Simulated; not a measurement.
System: Ta3N5.

Space group Cmcm; the calculation finds a residual pressure of about 5 GPa at this fixed cell.

Input

```
crystal:
  lattice:
    - [-3.8862, 0.0, 0.0]
    - [1.9431, -5.1059, 0.0]
    - [0.0, 0.0, 10.2624]
  atoms:
    - { symbol: Ta, position: [0.8029, 0.6058, 0.25] }
    - { symbol: Ta, position: [0.1971, 0.3942, 0.75] }
    - { symbol: Ta, position: [0.86545, 0.7309, 0.55906] }
    - { symbol: Ta, position: [0.13455, 0.2691, 0.05906] }
    - { symbol: Ta, position: [0.13455, 0.2691, 0.44094] }
    - { symbol: Ta, position: [0.86545, 0.7309, 0.94094] }
    - { symbol: "N", position: [0.23678, 0.47356, 0.25] }
    - { symbol: "N", position: [0.76322, 0.52644, 0.75] }
    - { symbol: "N", position: [0.95299, 0.90598, 0.11949] }
    - { symbol: "N", position: [0.04701, 0.09402, 0.61949] }
    - { symbol: "N", position: [0.04701, 0.09402, 0.88051] }
    - { symbol: "N", position: [0.95299, 0.90598, 0.38051] }
    - { symbol: "N", position: [0.69138, 0.38276, 0.07378] }
    - { symbol: "N", position: [0.30862, 0.61724, 0.57378] }
    - { symbol: "N", position: [0.30862, 0.61724, 0.92622] }
    - { symbol: "N", position: [0.69138, 0.38276, 0.42622] }
basis:
  ecutwfc: 500
  fft_grid_basis: typed
kpoints:
  mp_grid: { grid: [8, 8, 4] }
hamiltonian:
  xc: pbe
  pseudopotentials: { kind: paw }
scf:
  occupations: { method: gaussian, width: 0.05 }
output:
  forces: true
  stress: true
  eigenvalues: true
  bader: true
  write_density: true
  volumetric_format: npy
  elf: true
```

Launched as:

```sh
dft run input.yaml --threads 4 --pin off --max-ram 8192MiB --backend cpu --events-out ev --progress --plain --runs-dir out
```

The picture shows the conventional cell (a = 3.89 Å, b = 10.21 Å, c = 10.26 Å, α = 90.00°, β = 90.00°, γ = 90.00°).

Method: DFT PBE, scalar-relativistic, plane waves, PAW.

Predict the deformation density (crystal less neutral atoms): where will charge gather?

Answer. N–Ta (1.96 Å): Δρ is +0.12 e/Å³ at the midpoint (inside or at the edge of a masked core, so read it with care).
Ta–Ta (3.00 Å): Δρ is +0.012 e/Å³ at the midpoint.
Over the whole cell, outside the masked cores, the largest gain lies at the edge of the masked core of N, and the largest loss lies at the edge of the masked core of Ta.
In all about 0.36 e an atom is rearranged against the free atoms.
Bader charges: Ta +2.59 and N −1.61 to −1.49 e.

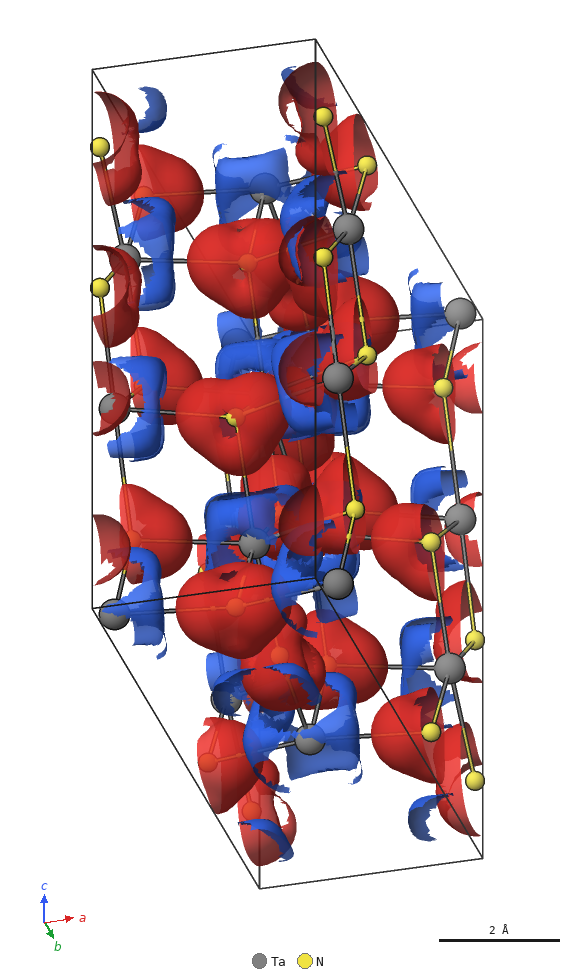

Computed deformation density: red surfaces at +0.1 and blue ones at −0.1 e/Å³, in the conventional cell seen at an oblique angle (the regions close to the nuclei are left out).

Cores are masked to 1.0 Å (Ta) and 0.6 Å (N).

In a PAW calculation such maps are meaningful between the atoms, not at the nuclei.

Run time: 2.1 min on 4 threads of Arm Neoverse N1, on a shared host, peak memory 1.3 GiB.
